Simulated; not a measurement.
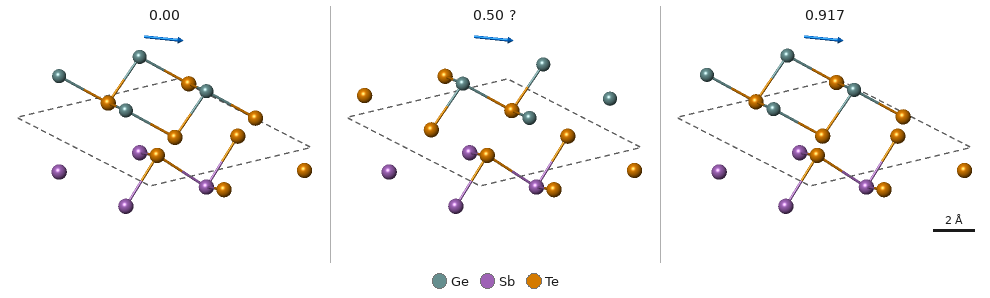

Energy scan for a crystal of GeSb2Te4 (R3m), in which the crystal above a cut along the (0 0 −1) plane of the conventional cell (between a plane of Te below and one of Te above, 3.04 Å apart) is slid rigidly by fractions of an in-plane lattice vector 7.44 Å long (a generalised stacking fault). One cut stands in each cell, which starts 14.1 Å high; nothing is relaxed, and the dashed outline marks the cut, the arrow on top the direction of slip. A ball-and-stick model of the layers on both sides of the cut, seen obliquely from above.

All numbers below come from an electronic-structure code, DFT PBE, scalar-relativistic, plane waves, PAW. (plane-wave cutoff 420 eV; k-point mesh 9 × 9 × 3; occupations gaussian; smearing width 0.03 eV; no spin polarisation). Energies (free energies at the smearing named) are counted from the relaxed crystal.

```tsv
slip (fraction of the lattice vector)	γ (mJ/m²)
0.0000	0
0.0833	34
0.1667	155
0.2500	321
0.3333	403
0.4167	324
0.5000	?
0.5833	70
0.6667	43
0.7500	51
0.8333	45
0.9167	18
```

Q: One row is withheld. What is its energy?

A: A straight line between the two neighbours gives 197 mJ/m². A cubic through the four nearest rows (0.3333, 0.4167, 0.5833, 0.6667) gives, with Lagrange weights, (−0.1664)(403) + (0.6664)(324) + (0.6664)(70) + (−0.1664)(43) = 188 mJ/m². The calculation gives 173 mJ/m², so the cubic is 15 mJ/m² too high and the straight line 24 mJ/m² too high, as the curve bends upwards here.

The whole profile:

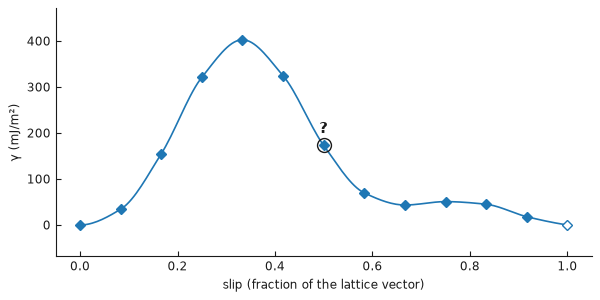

Limits of the set-up: without a dispersion correction the spacing of layers or molecules that only dispersion holds together is unreliable.

Time and hardware: 12 of the runs behind this (PBE single point; inputs of 7 atoms) needed 19 to 21 s of wall time each (median 20 s), on 2 threads of Intel Xeon 6975P-C (Granite Rapids). Launch command: `dft run input.yaml --threads 2 --pin off --max-ram 5120MiB --backend cpu --events-out ev --progress --plain --runs-dir out`. The hosts were shared, so the times are rough. The program was a development build.
